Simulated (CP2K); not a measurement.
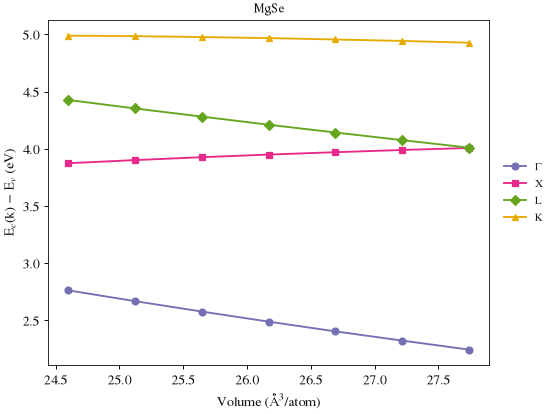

Lowest conduction level at each named k point, counted from the valence-band top at Γ.

System: zincblende MgSe, space group F-43m, 2 atoms in the primitive cell. The cell is scaled uniformly. Computed with CP2K 2026.2: PBE, POTENTIAL_UZH Se GTH-PBE-q6, Mg GTH-PBE-q10; TZVP-MOLOPT-PBE-GTH basis, no spin polarisation, no spin-orbit coupling, 8×8×8 k mesh, Fermi-Dirac smearing of 0.05 eV.

> How does each level move from 24.60 Å³/atom to 27.74 Å³/atom?

Γ falls by 0.51 eV, X rises by 0.14 eV, L falls by 0.42 eV and K falls by 0.06 eV.

> Which of these conduction levels is lowest, and does that change?

The lowest is the one at Γ, over the whole range, so among these points the gap stays direct.

> What are the deformation potentials dE/d ln V?

Straight lines against ln V have slopes of −4.3 eV at Γ, +1.1 eV at X, −3.5 eV at L and −0.5 eV at K.

The values:
| volume | Γ (eV) | X (eV) | L (eV) | K (eV) |
| --- | --- | --- | --- | --- |
| 24.60 Å³/atom | 2.76 | 3.87 | 4.43 | 4.99 |
| 25.12 Å³/atom | 2.67 | 3.90 | 4.35 | 4.98 |
| 25.65 Å³/atom | 2.58 | 3.93 | 4.28 | 4.98 |
| 26.17 Å³/atom | 2.49 | 3.95 | 4.21 | 4.97 |
| 26.69 Å³/atom | 2.40 | 3.97 | 4.14 | 4.96 |
| 27.22 Å³/atom | 2.32 | 3.99 | 4.08 | 4.94 |
| 27.74 Å³/atom | 2.25 | 4.01 | 4.01 | 4.93 |

The basis of atomic orbitals isn't converged, which shifts gaps and empty levels. Spin-orbit coupling is left out, which matters for Se. LDA, GGA and most meta-GGA functionals understate gaps. The usual form of MgSe is rocksalt.

Time and hardware: 7 timed runs behind this (PBE single point; inputs of 2 atoms) took 14 to 27 s of wall time each (median 15 s), on one thread of Arm Neoverse V2. Launch command of the longest: `OMP_NUM_THREADS=1 cp2k.psmp -i mgse_scf.inp -o mgse_scf.out`. The hosts were shared, so the times are rough.
